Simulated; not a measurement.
System: VPt₃, space group Pm-3m (No. 221).

Structure:
```
CELL_PARAMETERS angstrom
3.87000 0.00000 0.00000
0.00000 3.87000 0.00000
0.00000 0.00000 3.87000
ATOMIC_POSITIONS crystal
V 0.00000 0.00000 0.00000
Pt 0.00000 0.50000 0.50000
Pt 0.50000 0.00000 0.50000
Pt 0.50000 0.50000 0.00000
```

Input of one of the runs behind the figure:
```
crystal:
  lattice:
    - [3.87, 0.0, 0.0]
    - [0.0, 3.87, 0.0]
    - [0.0, 0.0, 3.87]
  atoms:
    - { symbol: V, position: [0.0, 0.0, 0.0], spin: 2.0 }
    - { symbol: Pt, position: [0.0, 0.5, 0.5] }
    - { symbol: Pt, position: [0.5, 0.0, 0.5] }
    - { symbol: Pt, position: [0.5, 0.5, 0.0] }
basis:
  ecutwfc: 420
kpoints:
  mp_grid: { grid: [12, 12, 12] }
hamiltonian:
  xc: pbe
scf:
  occupations: { method: gaussian, width: 0.1 }
  lower_state_search: "off"
output:
  forces: true
  stress: true
  eigenvalues: true
  populations: true
magnetization:
  spin_polarized: true
relax:
  adjacent_minimum: "off"
  f_tol: 0.01
  max_steps: 60
  cell: { stress_tol: 0.05 }
```

Run as:
```bash
dft run input.yaml --threads 1 --pin off --max-ram 2560MiB --backend cpu --events-out ev --progress --plain --runs-dir out
```

How it was computed, with an electronic-structure code: several magnetic starts of one crystal ranked with cell and atoms relaxed in each order, signs over the magnetic atoms (u up, d down), a propagation vector with a half doubling the cell with reversed moments; plane-wave DFT of a periodic cell. Level: PBE.

cell charge 0 e; exact exchange fraction 0; potentials PAW default; wave cutoff 420 eV; k mesh 12x12x12; k shift none; occupation rule Gaussian; occupation width 0.1 eV.

The k mesh is that of the cell as given; doubled cells use half as many points along the doubled vectors; key: 1 = non-magnetic; 2 = ferromagnetic; 3 = antiferromagnetic doubled q=(1/2 1/2 1/2).

What does the calculation give for the energy above the lowest of each magnetic start?

Among these starts the lowest is no. 2; the next, no. 3, is 7.8 meV/atom higher. In rising order: no. 2 (0.0), no. 3 (7.8), no. 1 (53.7), in meV/atom. The largest site moment, in μB, is 0.000 for no. 1, 1.454 for no. 2 and 1.496 for no. 3. The final order is non-magnetic for no. 1, ferromagnetic for no. 2 and antiferromagnetic for no. 3.

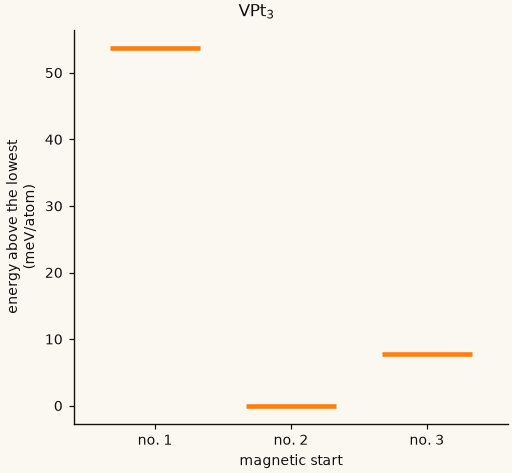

Timing: 3 timed runs behind this (PBE cell relaxation; inputs of 4 to 8 atoms) needed 49 s to 2.4 min of wall time each, on one thread of Intel Xeon at 2.8 GHz (Skylake/Cascade Lake). The hosts were shared, so the times are rough. The program was a development build.
